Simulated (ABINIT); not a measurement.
# Run report: GaN, single-point calculation

GaN (4 atoms in the cell), computed with Kohn-Sham DFT of a periodic cell, PBE, unnamed-code PAW PBE default generated set, frozen core, no spin polarisation (ABINIT 10.8.3).

The structure derives from an entry of the Crystallography Open Database.

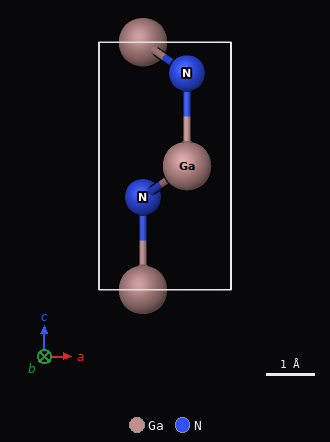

*The structure as given in the input (ball-and-stick view of the cell of the calculation, along the b axis). An atom can appear more than once, as a periodic image.*

Near neighbours in the periodic cell (some may lie outside the picture): Ga has 4 N at 1.94 to 1.95 Å; N has 4 Ga at 1.94 to 1.95 Å.

The input
```
pp_dirpath "./"
pseudos "Ga.GGA_PBE-dft.xml, N.GGA_PBE-dft.xml"

acell 3*1.0
rprim
     6.0093290763     0.0000000000     0.0000000000
    -3.0046645382     5.2042316397     0.0000000000
     0.0000000000     0.0000000000     9.7623251598
ntypat 2
znucl 31 7
natom 4
typat 1 1 2 2
xred
     0.6666666667     0.3333333333     0.5000000000
     0.3333333333     0.6666666667     0.0000000000
     0.6666666667     0.3333333333     0.8750000000
     0.3333333333     0.6666666667     0.3750000000

ecut 16.0
pawecutdg 32.0
pawxcdev 0
pawovlp 30

kptopt 1
ngkpt 10 10 5
nshiftk 1
shiftk 0.0 0.0 0.0

ixc 11

nband 22
occopt 3
tsmear 0.05 eV

nstep 100
tolvrs 1.0e-9

iomode 3
prtwf 0
prtden 0
prteig 0
prtebands 0
enunit 2
```

Run on 1 thread of Arm Neoverse V1, 24 GiB of memory available, shared host.

Run as:
```bash
abinit run.abi > log 2>&1
```

Output
```
.Version 10.8.3 of ABINIT
 Symmetries : space group P6_3 m c (#186); Bravais hP (primitive hexag.)
================================================================================
 Values of the parameters that define the memory need of the present run
     intxc =       0    ionmov =       0      iscf =      17    lmnmax =      30
     lnmax =       8     mgfft =      36  mpssoang =       4    mqgrid =    3001
     natom =       4  nloc_mem =       2    nspden =       1   nspinor =       1
    nsppol =       1      nsym =      12    n1xccc =       1    ntypat =       2
    occopt =       3   xclevel =       2
       mpw =         959          nfft =       20736          nkpt =          42
 PAW method is used; the additional fine FFT grid is defined by:
   mgfftf=        50    nfftf =     51200
================================================================================
================================================================================

--------------------------------------------------------------------------------
------------- Echo of variables that govern the present computation ------------
--------------------------------------------------------------------------------
 -outvars: echo values of preprocessed input variables --------
            acell      1.0000000000E+00  1.0000000000E+00  1.0000000000E+00 Bohr
              amu      6.97230000E+01  1.40067400E+01
             ecut      1.60000000E+01 Hartree
           enunit           2
              ixc          11
         kptrlatt       10    0    0      0   10    0      0    0    5
          kptrlen      4.88116258E+01
            natom           4
            nband          22
            ngfft          24      24      36
          ngfftdg          32      32      50
             nkpt          42
            nstep         100
             nsym          12
           ntypat           2
           occopt           3
        pawecutdg      3.20000000E+01 Hartree
          pawovlp      3.0000000000E+01
         pawxcdev           0
           prtden           0
        prtebands           0
           prteig           0
            prtwf           0
            rprim      6.0093290763E+00  0.0000000000E+00  0.0000000000E+00
                      -3.0046645382E+00  5.2042316397E+00  0.0000000000E+00
                       0.0000000000E+00  0.0000000000E+00  9.7623251598E+00
          spgroup         186
           tolvrs      1.00000000E-09
           tsmear      1.83746611E-03 Hartree
            typat      1  1  2  2
           useylm           1
           xangst      1.5899999989E+00  9.1798692737E-01  2.5829999982E+00
                      -1.7639790514E-11  1.8359738547E+00  0.0000000000E+00
                       1.5899999989E+00  9.1798692737E-01  4.5202499969E+00
                      -1.7639790514E-11  1.8359738547E+00  1.9372499987E+00
            xcart      3.0046645381E+00  1.7347438799E+00  4.8811625799E+00
                      -3.3334372990E-11  3.4694877598E+00  0.0000000000E+00
                       3.0046645381E+00  1.7347438799E+00  8.5420345148E+00
                      -3.3334372990E-11  3.4694877598E+00  3.6608719349E+00
             xred      6.6666666667E-01  3.3333333333E-01  5.0000000000E-01
                       3.3333333333E-01  6.6666666667E-01  0.0000000000E+00
                       6.6666666667E-01  3.3333333333E-01  8.7500000000E-01
                       3.3333333333E-01  6.6666666667E-01  3.7500000000E-01
            znucl       31.00000    7.00000

================================================================================

 chkinp: Checking input parameters for consistency.

================================================================================
== DATASET  1 ==================================================================

--- !DatasetInfo
iteration_state: {dtset: 1, }
dimensions: {natom: 4, nkpt: 42, mband: 22, nsppol: 1, nspinor: 1, nspden: 1, mpw: 959, }
cutoff_energies: {ecut:  16.0, pawecutdg:  32.0, }
electrons: {nelect:   3.60000000E+01, charge:   0.00000000E+00, occopt:   3.00000000E+00, tsmear:   1.83746611E-03, }
meta: {optdriver: 0, ionmov: 0, optcell: 0, iscf: 17, paral_kgb: 0, }
...

 Exchange-correlation functional for the present dataset will be:
  GGA: Perdew-Burke-Ernzerhof functional - ixc=11
  J.P.Perdew, K.Burke, M.Ernzerhof, PRL 77, 3865 (1996)

 Real(R)+Recip(G) space primitive vectors, cartesian coordinates (Bohr,Bohr^-1):
 R(1)=  6.0093291  0.0000000  0.0000000  G(1)=  0.1664079  0.0960757  0.0000000
 R(2)= -3.0046645  5.2042316  0.0000000  G(2)=  0.0000000  0.1921513  0.0000000
 R(3)=  0.0000000  0.0000000  9.7623252  G(3)=  0.0000000  0.0000000  0.1024346
 Unit cell volume ucvol=  3.0530638E+02 bohr^3
 Angles (23,13,12)=  9.00000000E+01  9.00000000E+01  1.20000000E+02 degrees

 Coarse grid specifications (used for wave-functions):

 getcut: wavevector=  0.0000  0.0000  0.0000  ngfft=  24  24  36
         ecut(hartree)=     16.000   => boxcut(ratio)=   2.04797

 Fine grid specifications (used for densities):

 getcut: wavevector=  0.0000  0.0000  0.0000  ngfft=  32  32  50
         ecut(hartree)=     32.000   => boxcut(ratio)=   2.01130

--- Pseudopotential description ------------------------------------------------
- pspini: atom type   1  psp file is ./Ga.GGA_PBE-dft.xml
 Pseudopotential format is: paw10
 basis_size (lnmax)=  8 (lmn_size= 30), orbitals=   0   0   1   1   2   2   2   3
 Spheres core radius: rc_sph= 2.63805767
 Shapefunction is NUMERIC type: directly read from atomic data file
 Radius for shape functions =  2.63805767
 Compensation charge density is not taken into account in XC energy/potential

- pspini: atom type   2  psp file is ./N.GGA_PBE-dft.xml
 Pseudopotential format is: paw10
 basis_size (lnmax)=  5 (lmn_size= 13), orbitals=   0   0   1   1   2
 Spheres core radius: rc_sph= 1.93318983
 Shapefunction is NUMERIC type: directly read from atomic data file
 Radius for shape functions =  1.93318983
 Compensation charge density is not taken into account in XC energy/potential

   2.15667769E+03                                ecore*ucvol(ha*bohr**3)
--------------------------------------------------------------------------------

================================================================================

--- !BeginCycle
iteration_state: {dtset: 1, }
solver: {iscf: 17, nstep: 100, nline: 4, wfoptalg: 10, }
tolerances: {tolvrs: 1.00E-09, }
...

     iter   Etot(hartree)      deltaE(h)  residm     nres2
 ETOT  1  -177.99353990475    -1.780E+02 1.496E+00 2.481E+01
 ETOT  2  -178.29258205873    -2.990E-01 1.451E-01 6.969E+00
 ETOT  3  -178.27405140510     1.853E-02 5.711E-02 5.417E-01
 ETOT  4  -178.27615653512    -2.105E-03 6.192E-02 1.162E-01
 ETOT  5  -178.27528498250     8.716E-04 4.462E-02 7.054E-03
 ETOT  6  -178.27533968522    -5.470E-05 5.335E-02 6.373E-04
 ETOT  7  -178.27535269704    -1.301E-05 1.901E-02 7.304E-04
 ETOT  8  -178.27535041741     2.280E-06 1.092E-02 2.122E-05
 ETOT  9  -178.27535050880    -9.139E-08 5.892E-03 9.446E-07
 ETOT 10  -178.27535052320    -1.441E-08 3.665E-03 6.442E-07
 ETOT 11  -178.27535052273     4.766E-10 1.433E-03 1.562E-08
 ETOT 12  -178.27535052277    -4.778E-11 3.651E-03 3.816E-09
 ETOT 13  -178.27535052282    -4.388E-11 2.035E-03 3.475E-09
 ETOT 14  -178.27535052281     1.035E-11 5.682E-03 3.388E-10

 At SCF step   14       nres2   =  3.39E-10 < tolvrs=  1.00E-09 =>converged.

 Cartesian components of stress tensor (hartree/bohr^3)
  sigma(1 1)= -2.12740082E-04  sigma(3 2)=  0.00000000E+00
  sigma(2 2)= -2.12740082E-04  sigma(3 1)=  0.00000000E+00
  sigma(3 3)= -2.85990216E-04  sigma(2 1)=  2.20248371E-13

--- !ResultsGS
iteration_state: {dtset: 1, }
comment   : Summary of ground state results
lattice_vectors:
- [  6.0093291,   0.0000000,   0.0000000, ]
- [ -3.0046645,   5.2042316,   0.0000000, ]
- [  0.0000000,   0.0000000,   9.7623252, ]
lattice_lengths: [   6.00933,    6.00933,    9.76233, ]
lattice_angles: [ 90.000,  90.000, 120.000, ] # degrees, (23, 13, 12)
lattice_volume:   3.0530638E+02
convergence: {deltae:  1.035E-11, res2:  3.388E-10, residm:  5.682E-03, diffor: null, }
etotal    :  -1.78275351E+02
entropy   :   0.00000000E+00
fermie    :   2.03261767E-01
cartesian_stress_tensor: # hartree/bohr^3
- [ -2.12740082E-04,   2.20248371E-13,   0.00000000E+00, ]
- [  2.20248371E-13,  -2.12740082E-04,   0.00000000E+00, ]
- [  0.00000000E+00,   0.00000000E+00,  -2.85990216E-04, ]
pressure_GPa:   6.9774E+00
xred      :
- [  6.6667E-01,   3.3333E-01,   5.0000E-01, Ga]
- [  3.3333E-01,   6.6667E-01,   0.0000E+00, Ga]
- [  6.6667E-01,   3.3333E-01,   8.7500E-01,  N]
- [  3.3333E-01,   6.6667E-01,   3.7500E-01,  N]
cartesian_forces: # hartree/bohr
- [  1.79231005E-28,  -2.06958138E-28,  -2.66516191E-03, ]
- [ -1.79231005E-28,  -1.72196039E-39,  -2.66516191E-03, ]
- [  1.79231005E-28,  -2.06958138E-28,   2.66516191E-03, ]
- [ -1.79231005E-28,   4.13916276E-28,   2.66516191E-03, ]
force_length_stats: {min:   2.66516191E-03, max:   2.66516191E-03, mean:   2.66516191E-03, }
...

 Integrated electronic density in atomic spheres:
 ------------------------------------------------
 Atom  Sphere_radius  Integrated_density
    1        2.63806         13.15163620
    2        2.63806         13.15163620
    3        1.93319          5.07647368
    4        1.93319          5.07647368

================================================================================

 ----iterations are completed or convergence reached----

 Mean square residual over all n,k,spin=   73.127E-07; max=  56.824E-04
 reduced coordinates (array xred) for    4 atoms
       0.666666666667      0.333333333333      0.500000000000
       0.333333333333      0.666666666667      0.000000000000
       0.666666666667      0.333333333333      0.875000000000
       0.333333333333      0.666666666667      0.375000000000
 rms dE/dt=  1.5022E-02; max dE/dt=  2.6023E-02; dE/dt below (all hartree)
    1       0.000000000000      0.000000000000      0.026022774748
    2       0.000000000000      0.000000000000      0.026022774748
    3       0.000000000000      0.000000000000     -0.026013579668
    4       0.000000000000     -0.000000000000     -0.026013579668

 cartesian coordinates (angstrom) at end:
    1      1.58999999890987     0.91798692737376     2.58299999824324
    2     -0.00000000001764     1.83597385474752     0.00000000000000
    3      1.58999999890987     0.91798692737376     4.52024999692566
    4     -0.00000000001764     1.83597385474752     1.93724999868243

 cartesian forces (hartree/bohr) at end:
    1      0.00000000000000    -0.00000000000000    -0.00266516191397
    2     -0.00000000000000    -0.00000000000000    -0.00266516191397
    3      0.00000000000000    -0.00000000000000     0.00266516191397
    4     -0.00000000000000     0.00000000000000     0.00266516191397
 frms,max,avg= 1.5387319E-03 2.6651619E-03   0.000E+00  0.000E+00 -4.709E-07 h/b

 cartesian forces (eV/Angstrom) at end:
    1      0.00000000000000    -0.00000000000000    -0.13704813586818
    2     -0.00000000000000    -0.00000000000000    -0.13704813586818
    3      0.00000000000000    -0.00000000000000     0.13704813586818
    4     -0.00000000000000     0.00000000000000     0.13704813586818
 frms,max,avg= 7.9124778E-02 1.3704814E-01   0.000E+00  0.000E+00 -2.422E-05 e/A
 length scales=  1.000000000000  1.000000000000  1.000000000000 bohr
              =  0.529177210544  0.529177210544  0.529177210544 angstroms
 Fermi (or HOMO) energy (hartree) =   0.20326   Average Vxc (hartree)=  -0.40449
 Eigenvalues (hartree) for nkpt=  42  k points:
 kpt#   1, nband= 22, wtk=  0.00200, kpt=  0.0000  0.0000  0.0000 (reduced coord)
  -0.42462   -0.39022   -0.33049   -0.32971   -0.32971   -0.32736   -0.32736   -0.32031
  -0.32031   -0.31657   -0.31657   -0.27023   -0.09669    0.12677    0.12677    0.16361
   0.16581    0.16581    0.23804    0.32396    0.50628    0.53079
      occupation numbers for kpt#   1
   2.00000    2.00000    2.00000    2.00000    2.00000    2.00000    2.00000    2.00000
   2.00000    2.00000    2.00000    2.00000    2.00000    2.00000    2.00000    2.00000
   2.00000    2.00000    0.00000    0.00000    0.00000    0.00000
 prteigrs : prtvol=0 or 1, do not print more k-points.

 Fermi (or HOMO) energy (eV) =   5.53103   Average Vxc (eV)= -11.00663
 Eigenvalues (   eV  ) for nkpt=  42  k points:
 kpt#   1, nband= 22, wtk=  0.00200, kpt=  0.0000  0.0000  0.0000 (reduced coord)
 -11.55460  -10.61831   -8.99317   -8.97185   -8.97185   -8.90784   -8.90784   -8.71612
  -8.71612   -8.61435   -8.61435   -7.35333   -2.63110    3.44967    3.44967    4.45198
   4.51199    4.51199    6.47733    8.81536   13.77669   14.44355
 prteigrs : prtvol=0 or 1, do not print more k-points.

--- !EnergyTerms
iteration_state     : {dtset: 1, }
comment             : Components of total free energy in Hartree
kinetic             :  1.82013257718907E+01
hartree             :  6.58381443142762E+01
xc                  : -9.47939293122625E+00
Ewald energy        : -1.17003474184010E+02
psp_core            :  7.06397854542573E+00
local_psp           : -1.49985345139623E+02
PAW spherical_terms :  7.08941206306451E+00
internal            : -1.78275351560202E+02
'-kT*entropy'       : -1.87224056292791E-12
total_energy        : -1.78275351560204E+02
total_energy_eV     : -4.85111944944277E+03
...

--- !EnergyTermsDC
iteration_state     : {dtset: 1, }
comment             : '"Double-counting" decomposition of free energy'
band_energy         : -7.26057718705693E+00
Ewald energy        : -1.17003474184010E+02
psp_core            :  7.06397854542573E+00
xc_dc               : -6.54411080290264E+01
PAW spherical_terms :  4.36583033186272E+00
internal            : -1.78275350522805E+02
'-kT*entropy'       : -1.87224056292791E-12
total_energy_dc     : -1.78275350522807E+02
total_energy_dc_eV  : -4.85111942121375E+03
...

--- !EnergyTermsWithPAWCore
iteration_state     : {dtset: 1, }
comment             : 'Components of total free energy, including PAW core contributions'
Total energy        : -3.95569379918637E+03
Total energy DC     : -3.95569379814897E+03
Total energy (eV)   : -1.07639911840492E+05
Total energy DC (eV): -1.07639911812263E+05
...

 Cartesian components of stress tensor (hartree/bohr^3)
  sigma(1 1)= -2.12740082E-04  sigma(3 2)=  0.00000000E+00
  sigma(2 2)= -2.12740082E-04  sigma(3 1)=  0.00000000E+00
  sigma(3 3)= -2.85990216E-04  sigma(2 1)=  2.20248371E-13

-Cartesian components of stress tensor (GPa)         [Pressure=  6.9774E+00 GPa]
- sigma(1 1)= -6.25902932E+00  sigma(3 2)=  0.00000000E+00
- sigma(2 2)= -6.25902930E+00  sigma(3 1)=  0.00000000E+00
- sigma(3 3)= -8.41412266E+00  sigma(2 1)=  6.47993080E-09

== END DATASET(S) ==============================================================
================================================================================

 -outvars: echo values of variables after computation  --------
            acell      1.0000000000E+00  1.0000000000E+00  1.0000000000E+00 Bohr
           etotal     -1.7827535052E+02
            fcart      1.7923100492E-28 -2.0695813788E-28 -2.6651619140E-03
                      -1.7923100492E-28 -1.7219603945E-39 -2.6651619140E-03
                       1.7923100492E-28 -2.0695813788E-28  2.6651619140E-03
                      -1.7923100492E-28  4.1391627576E-28  2.6651619140E-03
            rprim      6.0093290763E+00  0.0000000000E+00  0.0000000000E+00
                      -3.0046645382E+00  5.2042316397E+00  0.0000000000E+00
                       0.0000000000E+00  0.0000000000E+00  9.7623251598E+00
           strten     -2.1274008244E-04 -2.1274008177E-04 -2.8599021641E-04
                       0.0000000000E+00  0.0000000000E+00  2.2024837110E-13
           xangst      1.5899999989E+00  9.1798692737E-01  2.5829999982E+00
                      -1.7639790514E-11  1.8359738547E+00  0.0000000000E+00
                       1.5899999989E+00  9.1798692737E-01  4.5202499969E+00
                      -1.7639790514E-11  1.8359738547E+00  1.9372499987E+00
             xred      6.6666666667E-01  3.3333333333E-01  5.0000000000E-01
                       3.3333333333E-01  6.6666666667E-01  0.0000000000E+00
                       6.6666666667E-01  3.3333333333E-01  8.7500000000E-01
                       3.3333333333E-01  6.6666666667E-01  3.7500000000E-01
 Calculation completed.
```

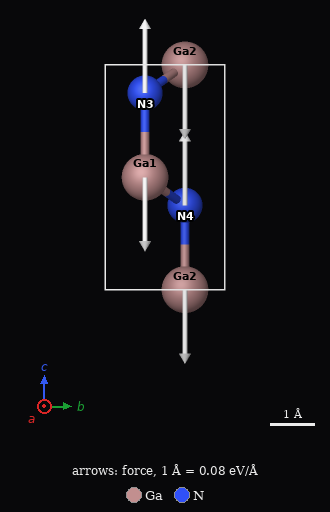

*Forces on the atoms as white arrows (ball-and-stick view of the cell of the calculation, along the a axis; atoms are numbered from 1 in the order of the input).*

The largest act on Ga1, Ga2 (0.14 eV/Å); N3, N4 (0.14 eV/Å). The geometry is not a stationary point of this energy.

Results in brief

| quantity | value |
| --- | --- |
| outcome | converged |
| space group (tolerance 0.01 Å) | P6₃mc (186) |
| electrons treated | 36 |
| free energy | −4851.1194 eV |
| Fermi energy | 5.531 eV |
| gap on the k-point mesh | 1.97 eV |
| pressure | 6.98 GPa |
| largest force (length of the vector) | 0.137 eV/Å |
| wall time | 77 s |
| peak memory | 0.27 GiB |

Points of doubt noted for this run: PAW spheres overlap. The cell is under a pressure of 7.0 GPa at this level, so it is not at its volume of zero pressure.
